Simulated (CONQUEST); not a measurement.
AlAs: single-point calculation at one volume of an equation of state

The run: single-point calculation at one volume of an equation of state of AlAs (F-43m, 4 atoms in the cell). Method and program: Kohn-Sham DFT of a periodic cell, PBE, PseudoDojo NC PBE, no spin polarisation (CONQUEST 1.3).

The structure derives from an entry of the Crystallography Open Database. It belongs to a series of runs on one base structure; here: volume scaled by 1.0.

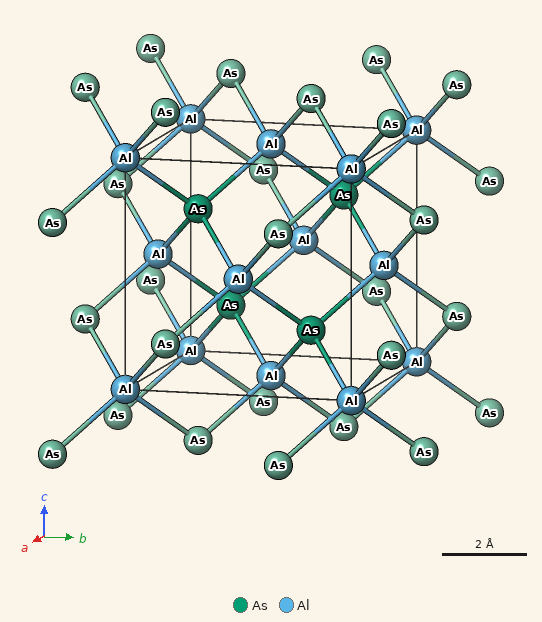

Fig. 1: The structure as given in the input (ball-and-stick view of the cell 2 times as large as that of the calculation, set on its symmetry axes, seen slightly off an axis; neighbours outside the cell are drawn fainter). Near neighbours in the crystal (not all of them lie inside the picture): As has 4 Al at 2.45 Å; Al has 4 As at 2.45 Å.

**Key numbers**

| quantity | value |
| --- | --- |
| outcome | converged |
| space group (tolerance 0.01 Å) | F-43m (216) |
| electrons treated | 36 |
| free energy | −5898.4792 eV |
| Fermi energy | −4.530 eV |
| gap on the k-point mesh | 1.76 eV |
| pressure | 4.62 GPa |
| largest force (length of the vector) | under 0.001 eV/Å |
| hardware | 1 thread of AMD EPYC (Zen 5), 16 GiB of memory available, shared host |
| wall time | 17 s |
| peak memory | 0.52 GiB |

Points of doubt noted for this run: small atomic basis.

**The input**
```
IO.Title AlAs
IO.Coordinates coords.dat
IO.FractionalAtomicCoords T
IO.Iprint 2
IO.Iprint_init 1
General.NumberOfSpecies 2
General.PseudopotentialType hamann
AtomMove.TypeOfRun static
AtomMove.FullStress T
Grid.PointsAlongX 40
Grid.PointsAlongY 40
Grid.PointsAlongZ 60
DM.SolutionMethod diagon
Diag.MPMesh T
Diag.GammaCentred T
Diag.MPMeshX 7
Diag.MPMeshY 7
Diag.MPMeshZ 5
Diag.kT 0.00183747
minE.SCTolerance 1e-6
SC.MaxIters 100
IO.AtomChargeOutput T
%block ChemicalSpeciesLabel
1 74.920 As
2 26.980 Al
%endblock
```

Launched with:
```bash
Conquest
```

**What the program printed**
```
Simulation cell dimensions:     7.5642 a0 x     7.5642 a0 x    10.6974 a0

      Atomic coordinates (a0)
         Atom         X         Y         Z  Species
            1    0.0000    3.7821    2.6743        1
            2    3.7821    0.0000    8.0230        1
            3    0.0000    0.0000    0.0000        2
            4    3.7821    3.7821    5.3487        2

         Monkhorst-Pack mesh:   7 x   7 x   5 gamma-centred
        This calculation includes non-local pseudopotentials,
         with a maximum core radius of      8.23709393

    Job title: AlAs
    Job to be run: static calculation

    Ground state search:
      Support functions represented with PAO basis
      1:1 PAO to SF mapping
      Non-spin-polarised electrons
      Solving for the K matrix using diagonalisation
      Using Fermi-Dirac smearing

    Integration grid size:     40 x   40 x   60

    Integration grid spacing:  0.189 a0 x 0.189 a0 x 0.178 a0

    Number of species:  2
    --------------------------------------------------------
    |   #  mass (au)  Charge (e)  SF Rad (a0)  NSF  Label  |
    --------------------------------------------------------
    |   1     74.920      15.000        7.186   13  As     |
    |   2     26.980       3.000        8.510    8  Al     |
    --------------------------------------------------------
          SCF tolerance:                 0.00000100
          SCF iterations:               100

    The functional used will be GGA PBE96

           radial cut-off to be used is taken to be max PAO cut-off radius for this species:    6.962356

           greatest ang. mom. for making density from PAOs:  2

           radial cut-off to be used is taken to be max PAO cut-off radius for this species:    8.237094

           greatest ang. mom. for making density from PAOs:  1
    Minimum blocs/proc is     1500. Maximum blocs/proc is     1500
    set_atom_dens: In set_atomic_density, electrons :      36.000000000000
 matrix_size & matrix_size_padH =           42          42

    Screened ion int: energy:    -165.218312814352 Ha

    new_SC_potl: Starting.  Tolerance:  0.10000E-05

    PulayMixSC: Starting Pulay mixing, A_up =  0.500 A_dn =  0.500
    PulayMixSC: Spin non-polarised calculation.
          Harris-Foulkes Energy            :      -216.775325061747253 Ha
          (TS=0 as O(N) or entropic contribution is negligible)
          DFT Total Energy                 :      -216.755437459869199 Ha
          Total number of electrons        :        36.000000000000590
    PulayMixSC: Pulay iteration     1 residual:              0.19713E-02
          Harris-Foulkes Energy            :      -216.765108255416578 Ha
          (TS=0 as O(N) or entropic contribution is negligible)
          DFT Total Energy                 :      -216.765094334450453 Ha
          Total number of electrons        :        36.000011166308632
    PulayMixSC: Pulay iteration     2 residual:              0.69515E-03
          Harris-Foulkes Energy            :      -216.765098413100077 Ha
          (TS=0 as O(N) or entropic contribution is negligible)
          DFT Total Energy                 :      -216.765108540963894 Ha
          Total number of electrons        :        36.000017031647495
    PulayMixSC: Pulay iteration     3 residual:              0.28583E-03
          Harris-Foulkes Energy            :      -216.765111911415886 Ha
          (TS=0 as O(N) or entropic contribution is negligible)
          DFT Total Energy                 :      -216.765111993422494 Ha
          Total number of electrons        :        36.000021087875098
    PulayMixSC: Pulay iteration     4 residual:              0.72584E-05
          Harris-Foulkes Energy            :      -216.765112038036904 Ha
          (TS=0 as O(N) or entropic contribution is negligible)
          DFT Total Energy                 :      -216.765112025847031 Ha
          Total number of electrons        :        36.000021049368264
    PulayMixSC: Pulay iteration     5 residual:              0.18455E-05
          Harris-Foulkes Energy            :      -216.765112034544501 Ha
          (TS=0 as O(N) or entropic contribution is negligible)
          DFT Total Energy                 :      -216.765112033421843 Ha
          Total number of electrons        :        36.000021017891349
    PulayMixSC: Pulay iteration     6 residual:              0.40623E-06
    PulayMixSC: Reached SCF tolerance of  0.40623E-06 after      6 iterations
      | Number of electrons      =        36.000021
      |* band energy as 2Tr[K.H] =       -35.297978156948822 Ha
      |  screened ion-ion energy =      -165.218312814352288 Ha
      |  Ha correction           =        -0.832309896380039 Ha
      |  XC correction           =       -15.416521893907102 Ha
      |* Harris-Foulkes energy   =      -216.765112034544501 Ha
      |* DFT total energy        =      -216.765112033421843 Ha
      |  estimated accuracy      =        -0.000000001122658 Ha

    force: Forces on atoms (Ha/a0)
    force:  Atom   X              Y              Z
    force:     1   0.0000000000  -0.0000000000   0.0000000000
    force:     2  -0.0000000000   0.0000000000  -0.0000000000
    force:     3   0.0000000000   0.0000000000  -0.0000000000
    force:     4  -0.0000000000  -0.0000000000   0.0000000000

    force: Maximum force :        0.00000000(Ha/a0) on atom         1 in y direction
    force: Force Residual:        0.00000000 Ha/a0
    force: Total stress:         -4.64620671     0.00000000     0.00000000 GPa
                             0.00000000    -4.64620671     0.00000000
                             0.00000000     0.00000000    -4.55601432
    force: Average pressure:      4.61614258 GPa

    force: Finished force
    get_E_and_F: Change in energy during last step of electronic optimisation:  0.34924E-08

    BIBLIOGRAPHY: Please consider citing the following references in the conquest.bib file

    CONQUEST:         Bowler2002pt, Miyazaki2004, Nakata2020
    Basis:            Bowler2019
    DM:               Bowler:2006xr
    Pseudopotentials: Hamann2013, Bowler2019
    XC functional:    Perdew1996
```

**File coords.dat**
```
    7.5641769610     0.0000000000     0.0000000000
    0.0000000000     7.5641769610     0.0000000000
    0.0000000000     0.0000000000    10.6973616463
4
  0.0000000000   0.5000000000   0.2500000000 1 T T T
  0.5000000000   0.0000000000   0.7500000000 1 T T T
  0.0000000000   0.0000000000   0.0000000000 2 T T T
  0.5000000000   0.5000000000   0.5000000000 2 T T T
```

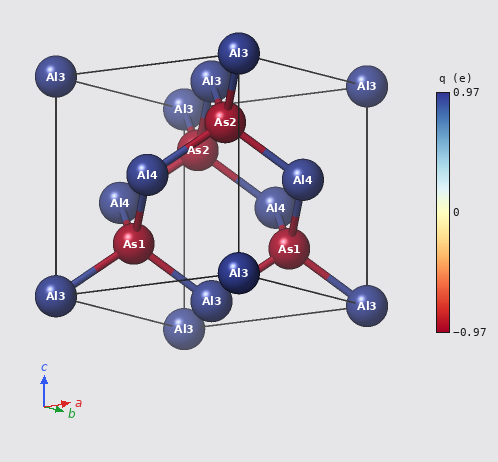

Fig. 2: Mulliken charges, as the colour of each atom (ball-and-stick view of the cell 2 times as large as that of the calculation, set on its symmetry axes, seen at an oblique angle; atoms are numbered from 1 in the order of the input). By element: As −0.93 and Al +0.93 e.
